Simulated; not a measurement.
## AlN: 5 runs along one coordinate

System: AlN (4 atoms in the cell).
Method: DFT LDA, scalar-relativistic, plane waves, PAW, no spin polarisation.

The 5 runs differ only in the geometry, by a strain of the cell at fixed fractional positions. Against run 3, the strain is εxx = η and εyy = η. The structure derives from an entry of the Crystallography Open Database.

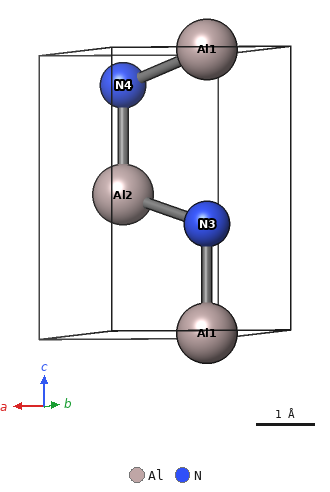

Figure 1. The structure of run 3 (ball-and-stick view of the cell of the calculation, seen at an oblique angle; atoms are numbered from 1 in the order of the input).

**Input of run 3**
```yaml
crystal:
  lattice:
    - [3.1110021516, 0.0, 0.0]
    - [-1.5555010758, 2.6942068945, 0.0]
    - [0.0, 0.0, 4.90333]
  atoms:
    - { symbol: Al, position: [0.3333333333, 0.6666666667, 0.0] }
    - { symbol: Al, position: [0.6666666667, 0.3333333333, 0.5] }
    - { symbol: "N", position: [0.3333333333, 0.6666666667, 0.385] }
    - { symbol: "N", position: [0.6666666667, 0.3333333333, 0.885] }
basis:
  ecutwfc: 420
kpoints:
  mp_grid: { grid: [9, 9, 6] }
hamiltonian:
  xc: lda
scf:
  occupations: { method: gaussian, width: 0.05 }
output:
  forces: true
  stress: true
  eigenvalues: true
```

Run 4 differs from it as follows:
```diff
-    - [3.1110021516, 0.0, 0.0]
-    - [-1.5555010758, 2.6942068945, 0.0]
+    - [3.1576671839, 0.0, 0.0]
+    - [-1.5788335919, 2.7346199979, 0.0]
```

**Results, with one run withheld**

```csv
run,strain parameter η (%),"free energy per atom, from the lowest run given (meV)",pressure (GPa),gap on the mesh (eV)
1,−3.0000,24.18,13.14,4.91
2,−1.5000,2.87,5.26,4.59
3,0.0000,0.00,−1.52,4.27
4,1.5000,?,?,?
5,3.0000,40.78,−12.32,3.69
```

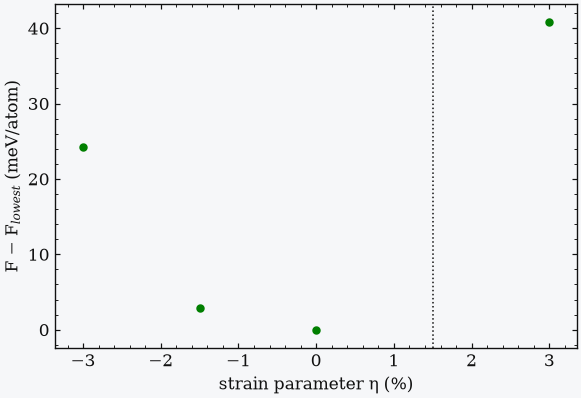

Figure 2. Free energy per atom of the runs given; the dotted line marks run 4.

Estimate the energy of run 4 from the others.

A quadratic polynomial in the coordinate, fitted to the 4 runs given, misses them by at most 0.64 meV per atom. With x = η + 0.3750, it reads F = −1.0238 + 0.08 x + 3.6533 x² (meV per atom). At run 4 it gives 11.97 meV per atom, and the run itself gives 13.29. The fit has its minimum at η = −0.3859 %. The gap on the mesh goes, without turning, from 4.91 eV in run 1 to 3.69 eV in run 5; run 4 has 3.97 eV. These are gaps of this functional on this mesh, which can miss the band edges; they aren't the measured gap.

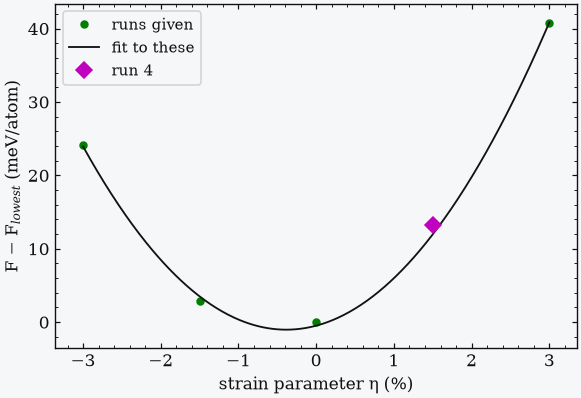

Figure 3. The fit and the withheld run.

**Output, shortened to warnings, some set-up lines, iterations and results (run 4)**
```
Basis set: ecut = 420 eV, 821 PW (Γ)
Symmetry: 12 space group operations
k-points: 48 of 486 (time reversal used)
Initial density: superposition of atomic densities (neutral atoms: chi_scale 0, normalization atom), corrected by the library's trained network
[...]
SCF iter   1: F=—  HF=-1779.666830 eV  |F-HF|=—  |Δ(HF+E_count)|=         —  Δρ=9.16e-3  dr2=4.12e-2  ethr=1.77e-3  ⟨swp⟩=5.4  Hψ=3750  notcnv=0
SCF iter   2: F=—  HF=-1779.654778 eV  |F-HF|=—  |Δ(HF+E_count)|=   1.21e-2  Δρ=2.45e-3  dr2=1.38e-3  ethr=2.57e-4  ⟨swp⟩=2.9  Hψ=1357  notcnv=0
SCF iter   3: F=—  HF=-1779.654251 eV  |F-HF|=—  |Δ(HF+E_count)|=   5.26e-4  Δρ=8.32e-4  dr2=1.29e-4  ethr=8.65e-6  ⟨swp⟩=1.5  Hψ=679  notcnv=0
SCF iter   4: F=—  HF=-1779.654194 eV  |F-HF|=—  |Δ(HF+E_count)|=   5.70e-5  Δρ=2.29e-5  dr2=9.87e-8  ethr=8.08e-7  ⟨swp⟩=2.0  Hψ=902  notcnv=0
SCF iter   5: F=—  HF=-1779.654196 eV  |F-HF|=—  |Δ(HF+E_count)|=   1.55e-6  Δρ=4.48e-6  dr2=5.22e-9  ethr=6.17e-10  ⟨swp⟩=2.0  Hψ=957  notcnv=0
SCF iter   6: F=-1779.654196 eV  HF=-1779.654196 eV  |F-HF|=1.59e-12  |Δ(HF+E_count)|=   1.45e-9  Δρ=4.53e-7  dr2=4.32e-11  ethr=3.26e-11  ⟨swp⟩=2.1  Hψ=1786  notcnv=0
SCF 1 converged in 6 iterations: F = -1779.654196 eV  dr2 = 4.32e-11
SCF converged after 6 iterations
Free energy (F): -1779.654196 eV
Harris-Foulkes:  -1779.654196 eV  (|F-HF|=1.59e-12)
Internal energy: -1779.654196 eV  (E = F + TS)
E sigma→0 (E₀):  -1779.654196 eV
Fermi energy:    8.841489 eV
--- Per-component energies (eV) ---
  E_band       = 24.610979
  E_kinetic    = 316.333539
  E_local      = -452.135468  (includes V_loc(G=0)·N_el)
  E_nonlocal   = 114.484616
  E_hartree    = 154.744614
  E_xc         = -200.711242
  E_vxc        = -214.586427  (∫ρ·V_xc dr)
  E_paw        = -1123.643117  (= ΣΔE_a)
  E_vpaw       = -48.974714  (= ΣTr[D̂ρ^β])
  E_aug_tail   = 0.000182  (compensation charges beyond the density's cutoff)
  E_ewald      = -588.998841
  E_core_change = 0.271521  (= ΣΔE_core)
  E_smearing   = -0.000000  (= −TS)
  E_closure    = 0.000000  (closes the sum)
  Σ components = -1779.654196   (vs F -1779.654196, Δ=0.00e0)
--- Forces (eV/Å), atoms counted from 1 ---
  atom   1  Al     0.00000000    -0.00000000    -0.14163307
  atom   2  Al     0.00000000     0.00000000    -0.14163307
  atom   3  N     -0.00000000     0.00000000     0.14164158
  atom   4  N      0.00000000     0.00000000     0.14164158
  max |Σ_I F_I| component: 1.70e-5 eV/Å
--- Stress (GPa, compression-positive) ---
      -10.609224       0.000000      -0.000000
        0.000000     -10.609224       0.000000
       -0.000000       0.000000      -0.804374
  P = ⅓ Tr σ = -7.3409 GPa (-73.409 kbar)
```

Run times: 5 timed runs behind this (LDA single point; inputs of 4 atoms) needed 2.6 s of wall time each, on one thread (processor not recorded). The program was a development build.
